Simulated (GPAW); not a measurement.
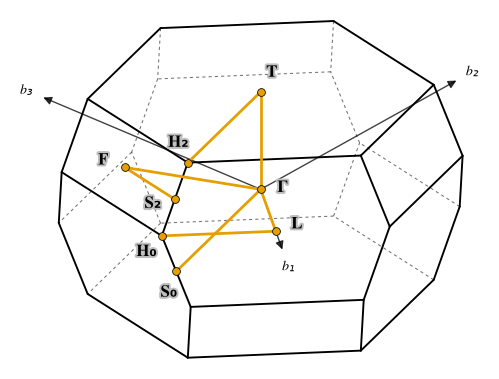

Crystal: CaGe₂, a cell listed in the Materials Project, as set up for an electronic-structure calculation. The figure shows the first Brillouin zone with its special points and a band path. The drawing is computed from the coordinates (standard cell, symmetry found to 0.002 Å).

Labels and path follow the convention of Hinuma et al. (2017), as computed by seekpath; the arrows show the directions of the reciprocal primitive vectors b₁, b₂, b₃.

What lattice type do the shape and the labels point to?

Answer. A rhombohedral lattice (hR; extended symbol hR1). The zone is a truncated octahedron in its combinatorial type: 14 faces (6 with 4 edges, 8 with 6 edges), 36 edges, 24 vertices.

In which order does the conventional band path visit the special points?

Answer. Γ–T–H₂ | H₀–L–Γ–S₀ | S₂–F–Γ

The PBE single point behind this (3 atoms in its input) took 1.7 min of wall time on one thread of Arm Neoverse V2. The host was shared with other jobs.
